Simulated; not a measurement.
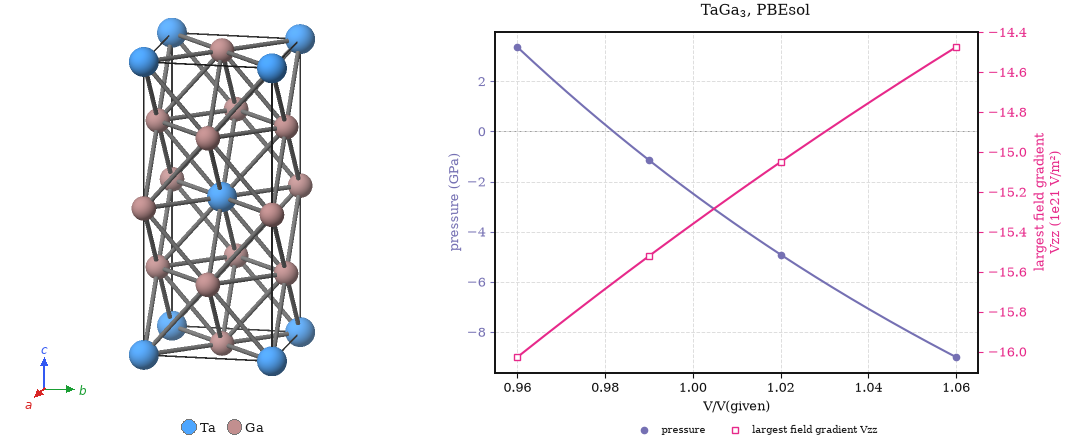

Plotted: pressure and largest field gradient Vzz against V/V(given) for TaGa₃, space group I4/mmm (No. 139). The conventional cell is drawn beside the plot.

Starting cell:
```cif
data_structure
_symmetry_space_group_name_H-M 'P 1'
_symmetry_Int_Tables_number 1
_cell_length_a 5.1132
_cell_length_b 5.1132
_cell_length_c 5.1132
_cell_angle_alpha 136.421
_cell_angle_beta 136.421
_cell_angle_gamma 63.330
_cell_volume 62.71
loop_
_atom_site_label
_atom_site_type_symbol
_atom_site_fract_x
_atom_site_fract_y
_atom_site_fract_z
_atom_site_occupancy
Ta1 Ta 0.00000 0.00000 0.00000 1
Ga1 Ga 0.75000 0.25000 0.50000 1
Ga2 Ga 0.25000 0.75000 0.50000 1
Ga3 Ga 0.50000 0.50000 0.00000 1
```

How it was computed, with an electronic-structure code: periodic Kohn-Sham DFT of a crystal at fixed atoms, scaled to the stated factor times the given cell; pressure positive in compression. Level: PBEsol.

```tsv
setting	value
method	frozen-core PAW
relativity	scalar
k mesh	14×14×14
occupations	Fermi–Dirac
smearing width	0.05 eV
wave cutoff	420 eV
PAW set	soft_2
```

V(given) is 15.68 Å³/atom.

Tabulate the plotted points.

| V/V(given) | pressure (GPa) | largest field gradient Vzz (1e21 V/m²) |
| --- | --- | --- |
| 0.96 | 3.4 | −16.027 |
| 0.99 | −1.1 | −15.521 |
| 1.02 | −4.9 | −15.050 |
| 1.06 | −9.0 | −14.475 |

Limits of the calculation: PAW files made with PBE; field gradient without spin-orbit coupling on heavy atoms; no gap: field gradients move with the k mesh; no spin-orbit coupling on heavy atoms; the atomic fractions, and in a volume scan the shape, are frozen while scaling, which makes layered, chain and framework solids too stiff.

Run times: 4 timed runs behind this (inputs of 4 atoms) took 27 to 40 s of wall time each, on one thread of Intel Xeon Platinum 8259CL (Skylake/Cascade Lake). Launch command: `dft run input.yaml --threads 1 --pin off --max-ram 4096MiB --backend cpu --events-out ev --progress --plain --runs-dir out`. The hosts were shared with other jobs. The program was a development build.
